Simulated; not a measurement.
**Run report: Al8P8H, geometry relaxation**

Al8P8H (slab, 17 atoms in the cell), computed with DFT PBE, scalar-relativistic, plane waves, PAW, PAW set soft_1.

The structure derives from an entry of the Crystallography Open Database. The run did not end well. The input holds or restrains some coordinates. Forces given for the steps count only the free coordinates. Figures and captions count atoms from 1; the log counts them from 0 in places.

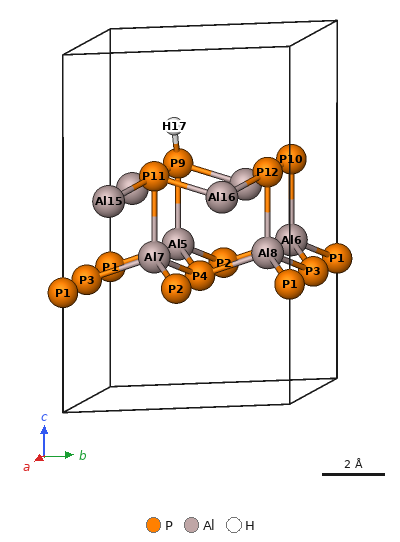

Figure 1. The structure as given in the input (ball-and-stick view of the cell of the calculation, with the vacuum cut short, seen slightly off an axis; atoms are numbered from 1 in the order of the input). An atom can appear more than once, as a periodic image.

The input
```yaml
crystal:
  lattice:
    - [7.7873963424, 0.0, 0.0]
    - [-3.8936981712, 6.7440830618, 0.0]
    - [0.0, 0.0, 18.9407122393]
  atoms:
    - { symbol: P, position: [0.0, 0.0, 0.2111853002] }
    - { symbol: P, position: [0.0, 0.5, 0.2111853002] }
    - { symbol: P, position: [0.5, 0.0, 0.2111853002] }
    - { symbol: P, position: [0.5, 0.5, 0.2111853002] }
    - { symbol: Al, position: [0.1666666667, 0.3333333333, 0.2531477038] }
    - { symbol: Al, position: [0.1666666667, 0.8333333333, 0.2531477038] }
    - { symbol: Al, position: [0.6666666667, 0.3333333333, 0.2531477038] }
    - { symbol: Al, position: [0.6666666667, 0.8333333333, 0.2531477038] }
    - { symbol: P, position: [0.1666666667, 0.3333333333, 0.392842262] }
    - { symbol: P, position: [0.1666666667, 0.8333333333, 0.392842262] }
    - { symbol: P, position: [0.6666666667, 0.3333333333, 0.392842262] }
    - { symbol: P, position: [0.6666666667, 0.8333333333, 0.392842262] }
    - { symbol: Al, position: [0.3333333333, 0.1666666667, 0.3592873239] }
    - { symbol: Al, position: [0.3333333333, 0.6666666667, 0.3592873239] }
    - { symbol: Al, position: [0.8333333333, 0.1666666667, 0.3592873239] }
    - { symbol: Al, position: [0.8333333333, 0.6666666667, 0.3592873239] }
    - { symbol: H, position: [0.25, 0.3333333333, 0.4609202569], spin: 1.0 }
basis:
  ecutwfc: 420
kpoints:
  mp_grid: { grid: [6, 6, 1] }
hamiltonian:
  xc: pbe
  pseudopotentials: { kind: paw, paw: { folder: soft_1 } }
scf:
  occupations: { method: gaussian, width: 0.05 }
output:
  forces: true
  eigenvalues: true
  populations: true
magnetization:
  spin_polarized: true
relax:
  adjacent_minimum: "off"
  f_tol: 0.025
  max_steps: 16
  constraints:
    - { sites: [0, 1, 2, 3, 4, 5, 6, 7, 8, 9, 10, 11, 12, 13, 14, 15] }
    - { sites: [16], fix: xy }
efield:
  axis: 3
  dipole_correction: true
  ramp_width: 0.04
```

Machine: 1 thread of Arm Neoverse N1, 98 GiB of memory available, shared host.

Launch command:
```bash
dft run input.yaml --threads 1 --pin off --max-ram 3072MiB --backend cpu --events-out ev --progress --plain --runs-dir out
```

Log
```
Engine: dft, aarch64-unknown-linux-gnu
Pseudopotentials: kind: paw
Pseudopotential: P, paw, valence charge 5, recommended cutoff 420 eV (normal), [file]
Pseudopotential: Al, paw, valence charge 3, recommended cutoff 420 eV (normal), [file]
Pseudopotential: H, paw, valence charge 1, recommended cutoff 420 eV (normal), [file]
Functional definition: PBE
  parameter kappa = 0.804
  parameter beta = 0.06672455060314922
  exchange = pbe_x(kappa = kappa, mu = beta*pi^2/3)
  correlation = pbe_c(beta = beta)
Crystal: 17 atoms, lattice volume = 994.744 Å³
Basis set: ecut = 420 eV, 19305 PW (Γ), exchange–correlation on 108×108×256 points (8 copies of the dense FFT grid, shifted against one another)
Bands: 50, of which v1, the nominal top of the filled ones, is band 33 counted from 1 (32 counted from 0)
Symmetry: 1 space group operations
k-points: 20 of 36 (time reversal used)
Non-local potential: P, projectors of the file, l = 0: 2, l = 1: 2, l = 2: 1
Non-local potential: Al, projectors of the file, l = 0: 2, l = 1: 2, l = 2: 1
Non-local potential: H, projectors of the file, l = 0: 2, l = 1: 1
PAW form: soft (Blöchl's): semilocal exchange-correlation on the pseudo side does not see the compensation charge
PAW one-centre angular grid: P, 110 points (default); XC on 64 Gauss nodes
PAW one-centre angular grid: Al, 110 points (default); XC on 64 Gauss nodes
PAW one-centre angular grid: H, 110 points (default); XC on 64 Gauss nodes
Initial density: superposition of atomic densities (neutral atoms: chi_scale 0, normalization atom)
Starting moments: Σ|m| = 1 μB on 1 of 17 sites
Initial wavefunctions: pseudopotential atomic-orbital guess
Functional: x = pbe(κ = 0.804, μ = 0.2195149727645171), c = pbe(β = 0.06672455060314922)
SCF iter   1: F=—  HF=-10366.182614 eV  |F-HF|=—  |Δ(HF+E_count)|=         —  Δρ=1.41e-2 (↑1.34e-2 ↓1.41e-2)  dr2=1.29e1  dr2_m=2.07e-1  M=0.277 μB ∫|m|=0.481 μB  β_m=0.30  ethr=3.10e-3  p=0.000 e·Å  D=2.59e-8 V/Å  ΔV_dip=-0.00 eV  dr2_dipole=1.12e0  V_vac-E_F(+/−)=5.95/5.95 eV  ⟨swp⟩=9.2  Hψ=12338  notcnv=0  defer=149
efield: sawtooth ramp at fractional position 0.8161 (placed from the atoms, in the widest stretch of the axis that holds none; the zero of the levels goes with the place), width 0.0400; the density the first Hamiltonian is built on has a dipole p = 0.000 e·Å; the dipole correction subtracts the counter field D = 2.59e-8 V/Å, which shifts the + side's vacuum level by -0.00 eV against the − side's; the planar-averaged density in the ramp window peaks in size at 3.3e-7 e/Å³
preconditioner: auto → LDOS  [metal: Δε(μ)=0.017 eV  Ē_g=8.289 eV  σ=0.050 eV  W_gap=0.19  n_scr=82 (ndim 8)  ℏωp=9.5 eV  f_vac=0.570  D(μ)=5.34/eV (n_scr^D=10)]
spin=Collinear: LDOS preconditioning applied to the charge; magnetization (m = ρ↑ − ρ↓) channel mixes plain (no charge-response kernel on spin).
SCF iter   2: F=—  HF=-10364.548392 eV  |F-HF|=—  |Δ(HF+E_count)|=    1.63e0  Δρ=1.01e-2 (↑9.07e-3 ↓1.01e-2)  dr2=5.57e0  dr2_m=1.39e-1  M=0.292 μB ∫|m|=0.434 μB  β_m=0.30  ethr=3.10e-3  p=0.147 e·Å  D=2.67e-2 V/Å  ΔV_dip=-0.50 eV  dr2_dipole=4.18e-1  V_vac-E_F(+/−)=5.17/5.68 eV  ⟨swp⟩=2.8  Hψ=3659  notcnv=0  defer=464  κ⁻¹=1.0e0(r=1)
SCF iter   3: F=—  HF=-10363.363898 eV  |F-HF|=—  |Δ(HF+E_count)|=    1.18e0  Δρ=4.72e-3 (↑3.70e-3 ↓4.72e-3)  dr2=6.08e-1  dr2_m=8.58e-2  M=0.336 μB ∫|m|=0.437 μB  β_m=0.30  ethr=3.10e-3  p=0.352 e·Å  D=6.39e-2 V/Å  ΔV_dip=-1.21 eV  dr2_dipole=9.27e-3  V_vac-E_F(+/−)=3.99/5.20 eV  ⟨swp⟩=3.2  Hψ=3318  notcnv=0  defer=464  κ⁻¹=7.0e-3(r=2)
SCF iter   4: F=—  HF=-10363.363912 eV  |F-HF|=—  |Δ(HF+E_count)|=   1.44e-5  Δρ=3.13e-3 (↑2.40e-3 ↓3.13e-3)  dr2=1.40e-1  dr2_m=5.40e-2  M=0.297 μB ∫|m|=0.383 μB  β_m=0.30  ethr=9.35e-4  p=0.351 e·Å  D=6.39e-2 V/Å  ΔV_dip=-1.21 eV  dr2_dipole=1.12e-2  V_vac-E_F(+/−)=3.93/5.14 eV  ⟨swp⟩=3.5  Hψ=3612  notcnv=0  defer=474  κ⁻¹=3.0e-3(r=3)
SCF iter   5: F=—  HF=-10363.402026 eV  |F-HF|=—  |Δ(HF+E_count)|=   3.81e-2  Δρ=2.40e-3 (↑1.85e-3 ↓2.40e-3)  dr2=5.90e-2  dr2_m=3.35e-2  M=0.271 μB ∫|m|=0.345 μB  β_m=0.30  ethr=2.15e-4  p=0.371 e·Å  D=6.74e-2 V/Å  ΔV_dip=-1.28 eV  dr2_dipole=1.26e-3  V_vac-E_F(+/−)=3.87/5.15 eV  ⟨swp⟩=2.2  Hψ=2200  notcnv=0  defer=474  κ⁻¹=2.2e-3(r=4)
SCF iter   6: F=—  HF=-10363.423837 eV  |F-HF|=—  |Δ(HF+E_count)|=   2.18e-2  Δρ=1.76e-3 (↑1.41e-3 ↓1.76e-3)  dr2=1.27e-2  dr2_m=2.12e-2  M=0.244 μB ∫|m|=0.308 μB  β_m=0.30  ethr=9.08e-5  p=0.377 e·Å  D=6.86e-2 V/Å  ΔV_dip=-1.30 eV  dr2_dipole=5.01e-5  V_vac-E_F(+/−)=3.90/5.20 eV  ⟨swp⟩=2.0  Hψ=2724  notcnv=0  defer=474  κ⁻¹=1.2e-4(r=5)
SCF iter   7: F=—  HF=-10363.438556 eV  |F-HF|=—  |Δ(HF+E_count)|=   1.47e-2  Δρ=1.32e-3 (↑1.12e-3 ↓1.32e-3)  dr2=2.54e-3  dr2_m=1.34e-2  M=0.224 μB ∫|m|=0.279 μB  β_m=0.30  ethr=1.96e-5  p=0.371 e·Å  D=6.75e-2 V/Å  ΔV_dip=-1.28 eV  dr2_dipole=1.75e-5  V_vac-E_F(+/−)=3.93/5.21 eV  ⟨swp⟩=2.1  Hψ=3131  notcnv=0  defer=474  κ⁻¹=9.9e-6(r=6)
SCF iter   8: F=—  HF=-10363.448166 eV  |F-HF|=—  |Δ(HF+E_count)|=   9.61e-3  Δρ=1.04e-3 (↑9.00e-4 ↓1.04e-3)  dr2=1.37e-3  dr2_m=8.41e-3  M=0.207 μB ∫|m|=0.255 μB  β_m=0.93  ethr=3.91e-6  p=0.369 e·Å  D=6.71e-2 V/Å  ΔV_dip=-1.27 eV  dr2_dipole=1.54e-5  V_vac-E_F(+/−)=3.94/5.21 eV  ⟨swp⟩=2.0  Hψ=2741  notcnv=0  defer=474
Mixer restart at iter 8: flushing history
spin-set hold released at iteration 8 (site moments contracting): the magnetisation degrees of freedom join the quasi-Newton model from the next iteration; the mixer history was flushed
SCF iter   9: F=—  HF=-10363.461497 eV  |F-HF|=—  |Δ(HF+E_count)|=   1.33e-2  Δρ=4.37e-4 (↑3.18e-4 ↓4.37e-4)  dr2=1.13e-3  dr2_m=1.19e-3  M=0.162 μB ∫|m|=0.191 μB  β_m=0.39  ethr=2.11e-6  p=0.369 e·Å  D=6.72e-2 V/Å  ΔV_dip=-1.27 eV  dr2_dipole=4.55e-5  V_vac-E_F(+/−)=3.94/5.21 eV  ⟨swp⟩=3.1  Hψ=4093  notcnv=0  defer=473
density mixer auto → msr1: a metal under ldos (density of states about μ 0.48 of a free-electron gas's, 82 screened modes)
SCF iter  10: F=—  HF=-10363.464239 eV  |F-HF|=—  |Δ(HF+E_count)|=   2.74e-3  Δρ=1.59e-4 (↑1.59e-4 ↓1.42e-4)  dr2=6.00e-4  dr2_m=1.39e-4  M=0.124 μB ∫|m|=0.142 μB  β_m=0.69  ethr=1.74e-6  p=0.369 e·Å  D=6.71e-2 V/Å  ΔV_dip=-1.27 eV  dr2_dipole=3.63e-5  V_vac-E_F(+/−)=3.94/5.21 eV  ⟨swp⟩=3.1  Hψ=3574  notcnv=0  defer=468
SCF iter  11: F=—  HF=-10363.465441 eV  |F-HF|=—  |Δ(HF+E_count)|=   1.20e-3  Δρ=6.60e-5 (↑6.60e-5 ↓5.37e-5)  dr2=6.43e-5  dr2_m=2.55e-5  M=0.075 μB ∫|m|=0.084 μB  β_m=0.85  ethr=9.23e-7  p=0.367 e·Å  D=6.68e-2 V/Å  ΔV_dip=-1.27 eV  dr2_dipole=4.62e-6  V_vac-E_F(+/−)=3.94/5.21 eV  ⟨swp⟩=2.6  Hψ=2989  notcnv=0  defer=468
SCF iter  12: F=—  HF=-10363.465653 eV  |F-HF|=—  |Δ(HF+E_count)|=   2.12e-4  Δρ=3.65e-5 (↑3.65e-5 ↓3.38e-5)  dr2=2.11e-5  dr2_m=9.79e-6  M=0.045 μB ∫|m|=0.051 μB  β_m=0.92  ethr=9.90e-8  p=0.366 e·Å  D=6.66e-2 V/Å  ΔV_dip=-1.26 eV  dr2_dipole=4.15e-7  V_vac-E_F(+/−)=3.95/5.21 eV  ⟨swp⟩=3.2  Hψ=3992  notcnv=0  defer=468
SCF iter  13: F=—  HF=-10363.465737 eV  |F-HF|=—  |Δ(HF+E_count)|=   8.31e-5  Δρ=2.13e-5 (↑1.83e-5 ↓2.13e-5)  dr2=8.42e-6  dr2_m=2.97e-6  M=0.025 μB ∫|m|=0.028 μB  β_m=0.92  ethr=2.40e-8  p=0.367 e·Å  D=6.67e-2 V/Å  ΔV_dip=-1.26 eV  dr2_dipole=2.95e-8  V_vac-E_F(+/−)=3.95/5.21 eV  ⟨swp⟩=21.8  Hψ=17366  notcnv=0
SCF iter  14: F=—  HF=-10363.465757 eV  |F-HF|=—  |Δ(HF+E_count)|=   2.05e-5  Δρ=1.26e-5 (↑1.15e-5 ↓1.26e-5)  dr2=2.75e-6  dr2_m=1.09e-6  M=0.015 μB ∫|m|=0.018 μB  β_m=0.96  ethr=1.30e-8  p=0.366 e·Å  D=6.66e-2 V/Å  ΔV_dip=-1.26 eV  dr2_dipole=1.96e-7  V_vac-E_F(+/−)=3.95/5.21 eV  ⟨swp⟩=8.3  Hψ=9402  notcnv=0
SCF iter  15: F=—  HF=-10363.465766 eV  |F-HF|=—  |Δ(HF+E_count)|=   8.69e-6  Δρ=7.74e-6 (↑7.74e-6 ↓7.62e-6)  dr2=1.28e-6  dr2_m=3.98e-7  M=0.009 μB ∫|m|=0.011 μB  β_m=0.94  ethr=4.23e-9  p=0.366 e·Å  D=6.67e-2 V/Å  ΔV_dip=-1.26 eV  dr2_dipole=2.56e-8  V_vac-E_F(+/−)=3.95/5.21 eV  ⟨swp⟩=7.4  Hψ=8643  notcnv=0
SCF iter  16: F=—  HF=-10363.465770 eV  |F-HF|=—  |Δ(HF+E_count)|=   4.44e-6  Δρ=3.30e-6 (↑3.20e-6 ↓3.30e-6)  dr2=4.19e-7  dr2_m=6.40e-8  M=0.004 μB ∫|m|=0.004 μB  β_m=0.92  ethr=1.97e-9  p=0.366 e·Å  D=6.67e-2 V/Å  ΔV_dip=-1.26 eV  dr2_dipole=7.54e-9  V_vac-E_F(+/−)=3.95/5.21 eV  ⟨swp⟩=8.0  Hψ=8774  notcnv=0
SCF iter  17: F=-10363.465771 eV  HF=-10363.465771 eV  |F-HF|=1.66e-8  |Δ(HF+E_count)|=   8.07e-7  Δρ=1.39e-6 (↑1.26e-6 ↓1.39e-6)  dr2=1.14e-7  dr2_m=6.68e-9  M=0.001 μB ∫|m|=0.001 μB  ethr=6.45e-10  p=0.367 e·Å  D=6.67e-2 V/Å  ΔV_dip=-1.26 eV  dr2_dipole=4.83e-9  V_vac-E_F(+/−)=3.95/5.21 eV  ⟨swp⟩=6.5  Hψ=7224  notcnv=0
WARN: the starting moments were not kept: the SCF closed with an absolute magnetisation of 1.2e-3 μB, where they sum to 1 μB in size (1 site). That is at most 0.1 of that sum. Measured as dr2_m measures the in/out step, that magnetisation stands 6.2e-8 eV from none, at or under the dr2_threshold of 1.6e-5 eV: it is no larger than a step whose dr2_m would equal this threshold. The system may hold no moment; this SCF shows only that its start led to no more than that. To try another start: raise the starting moments (crystal.atoms[].spin, magnetization.per_species, magnetization.initial_magnetization, or on a non-collinear deck that types none of these the spinor_matrix: blocks that start its atoms; where the total moment is fixed, keep their sum and leave initial_magnetization as it is; typed ones take the place of any that the run laid by itself, positive ones on a crystal's lanthanoids without a Hubbard term where scf.initial_density.shell_occupations: [] is typed) or, if the notice of its spin-set hold's release reads "site moments contracting" or "site moments show no strong build", lengthen the hold (scf.mixing.spin_hold: { on: { confirm: 4 } }). Each may lead to a state that holds a moment. A second SCF, from the converged charge density, with the starting moments and any scf.initial_density.shell_occupations laid on it anew, would have followed, and was not run: the deck does not ask for one (magnetization.retry_lost_moments is false, the default). To let it run, set magnetization.retry_lost_moments: true and run the deck again, where that key's refused combinations let it; where memory then withholds it, that run's warning says so.
SCF 1 converged in 17 iterations: F = -10363.465771 eV  dr2 = 1.14e-7
  greatest PAW one-centre occupation: 0.801 electrons in one spin orbital (limit 2), on the P atom at site 1 (counted from 0), in its partial waves of l = 0
relax step   1: F+E_penalty+E_count = -10363.46577101 eV  Δ(F+E_penalty+E_count) = +0.000e0 eV  max|allowed force component| = 3.710e-1 eV/Å  Δτ_max = 0.0000 Å  (17 SCF iters, dr2 threshold 1.56e-5 eV, accepted)
```

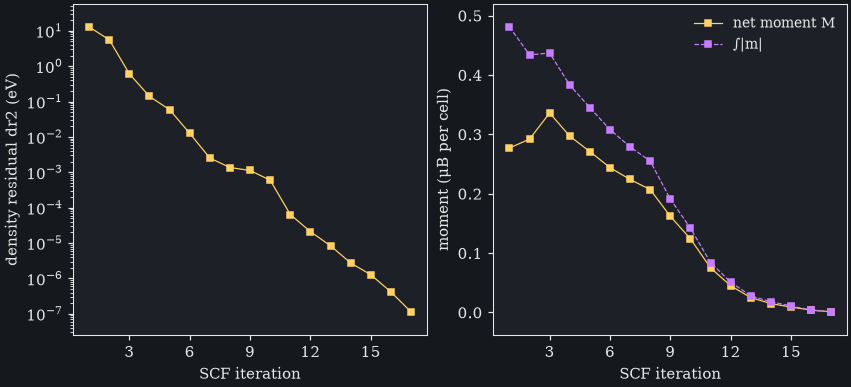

Figure 2. Convergence of the self-consistent field: density residual dr2 and magnetic moment against the SCF iteration. The run ended after 17 iterations. The net moment goes from 0.3 to 0.0 μB per cell, and ∫|m| falls to zero.

```
Initial density: handed on by an earlier stage of this run
Starting moments: Σ|m| = 1 μB on 1 of 17 sites; this step starts from the density that it was given
Initial wavefunctions: those handed on with the density
```

What the run reported

| quantity | value |
| --- | --- |
| outcome | stopped at the time limit |
| wall time | 12 min |
| peak memory | 1.9 GiB |

Diagnosis

The run was cut off by its time limit, so the output is incomplete. The program warns: some starting moments were not kept.
